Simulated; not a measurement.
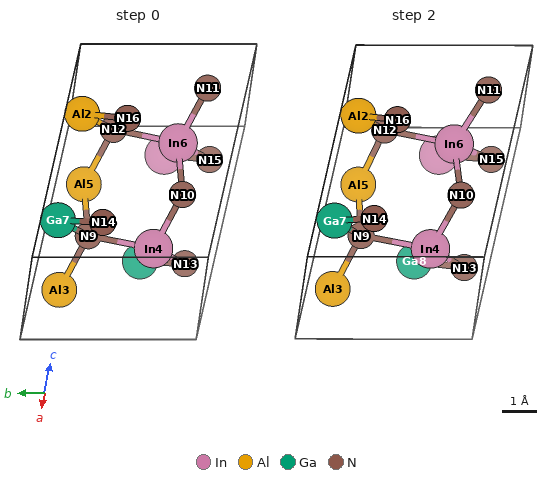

The structure of a crystal of Al3In3Ga2N8 (set up in P1) before (left) and after (right) a relaxation, at one scale.

Style: ball-and-stick. Shown: the cell of the calculation, from a free direction.

Case: 3 of 6 Al sites taken by In, cell and atoms relaxed.

The calculation used an electronic-structure code, DFT r2SCAN, scalar-relativistic, plane waves, PAW.

The input:
```yaml
crystal:
  lattice:
    - [-5.3151478539, 3.2854833263, 0.0013538683]
    - [5.3151478539, 3.2854833263, -0.0013538683]
    - [0.0049953466, -3.2854833263, -5.7071319508]
  atoms:
    - { symbol: In, position: [0.916790118, 0.4168030019, 0.8335931199] }
    - { symbol: Al, position: [0.416790118, 0.9168030019, 0.8335931199] }
    - { symbol: Al, position: [0.8343695082, 0.8347464254, 0.1691159336] }
    - { symbol: In, position: [0.3343695082, 0.3347464254, 0.1691159336] }
    - { symbol: Al, position: [0.8317574907, 0.8319149786, 0.6636724694] }
    - { symbol: In, position: [0.3317574907, 0.3319149786, 0.6636724694] }
    - { symbol: Ga, position: [0.4179181758, 0.9166619368, 0.3345801126] }
    - { symbol: Ga, position: [0.9179181758, 0.4166619368, 0.3345801126] }
    - { symbol: "N", position: [0.6011180571, 0.7314275778, 0.3325456348] }
    - { symbol: "N", position: [0.1011180571, 0.2314275778, 0.3325456348] }
    - { symbol: "N", position: [0.1076166944, 0.2265333726, 0.834150067] }
    - { symbol: "N", position: [0.6076166944, 0.7265333726, 0.834150067] }
    - { symbol: "N", position: [0.5282450481, 0.1451233085, 0.1733683567] }
    - { symbol: "N", position: [0.0282450481, 0.6451233085, 0.1733683567] }
    - { symbol: "N", position: [0.5203849077, 0.1385883983, 0.658973306] }
    - { symbol: "N", position: [0.0203849077, 0.6385883983, 0.658973306] }
basis:
  ecutwfc: 500
kpoints:
  mp_grid: { grid: [8, 8, 8] }
hamiltonian:
  xc: r2scan
scf:
  occupations: { method: gaussian, width: 0.01 }
output:
  forces: true
  stress: true
  eigenvalues: true
relax:
  adjacent_minimum: "off"
  f_tol: 0.015
  max_steps: 60
  cell: { stress_tol: 0.15 }
```

Command:
```bash
dft run input.yaml --threads 2 --pin off --max-ram 5120MiB --backend cpu --events-out ev --progress --plain --runs-dir out
```

Summarise the run.

The run was cut off at its time limit before it had confirmed the relaxation, so the last structure need not be the relaxed one. The atom that moves furthest relative to the cell is N14 (0.20 Å roughly along [−1 3 2]). By element the largest moves are N 0.20 Å, Al 0.08 Å, Ga 0.06 Å, In 0.06 Å. The drawn cell changes as follows: a 6.249 → 6.244 Å (−0.1 %), b 6.249 → 6.262 Å (+0.2 %), c 6.585 → 6.538 Å (−0.7 %), α 105.2° → 105.0°, γ 116.6° → 116.4°; the volume changes by −0.4 %. Among the contacts that change: Al5–N11 2.011 → 1.834 Å, In6–N12 2.011 → 2.163 Å, Al2–N15 2.021 → 1.871 Å, Al3–N10 2.012 → 1.869 Å. Among the angles between lasting bonds that change: N10–Ga8–N13 108.2° → 96.7°, N9–Ga7–N14 108.2° → 119.3°, N11–In1–N15 108.1° → 97.8°. The space group stays P1 (No. 1). Over 2 geometry steps the energy falls by 139 meV per atom. The largest force component goes from 3.2 to 0.2 eV/Å. Pressure: 4.65 GPa at the start and 0.66 GPa at the end.

The r2SCAN cell relaxation behind this (16 atoms in its input) was stopped at its time limit after 19 min of wall time on 2 threads of virtual AMD Turin (Zen 5), with a peak memory of 3.4 GiB. The host was shared with other jobs. The program was a development build.
